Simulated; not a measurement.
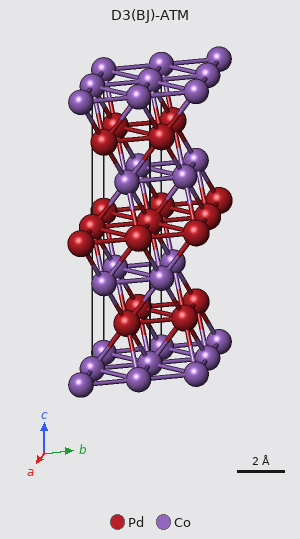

Crystalline CoPd (set up in R-3m), relaxed (cell and atoms) with several dispersion corrections. The picture shows the result with D3(BJ)-ATM. A ball-and-stick model of the conventional cell (3 times the calculation's cell), repeated 2 × 2 × 1 with one cell outlined, seen slightly off an axis. Lengths and directions refer to the drawn axes.

Computed with an electronic-structure code: PBEsol, built-in PAW. Settings: plane-wave cutoff 420 eV; k-point mesh 11 × 11 × 11; occupations fermi-dirac; smearing width 0.05 eV; collinear spin; cell and atoms relaxed; force threshold 0.01 eV/Å.

```json
{"dispersion correction": "D4", "volume (Å³/atom)": "?", "a (Å)": "?", "c (Å)": "?"}
{"dispersion correction": "D3(BJ)-ATM", "volume (Å³/atom)": "12.507", "a (Å)": "2.621", "c (Å)": "12.614"}
{"dispersion correction": "D3(BJ)", "volume (Å³/atom)": "12.399", "a (Å)": "2.614", "c (Å)": "12.575"}
{"dispersion correction": "none", "volume (Å³/atom)": "12.768", "a (Å)": "2.639", "c (Å)": "12.702"}
```

> Fill in the missing row.

With D4 the volume falls between D3(BJ)-ATM (12.507) and none (12.768). The calculation gives 12.593 Å³/atom (a = 2.627 Å, c = 12.645 Å). In order of volume: D3(BJ) < D3(BJ)-ATM < D4 < none; the spread is 3.0 %.

Time and hardware: 4 timed runs behind this (inputs of 2 atoms) took 41 to 46 s of wall time each, on 2 threads of Arm Neoverse V2. Among them: PBEsol+D4 cell relaxation, 41 s; PBEsol cell relaxation, 44 s; PBEsol+D3(BJ) cell relaxation, 46 s. Each time covers all that its run computed. The hosts were shared, so the times are rough. The program was a development build.
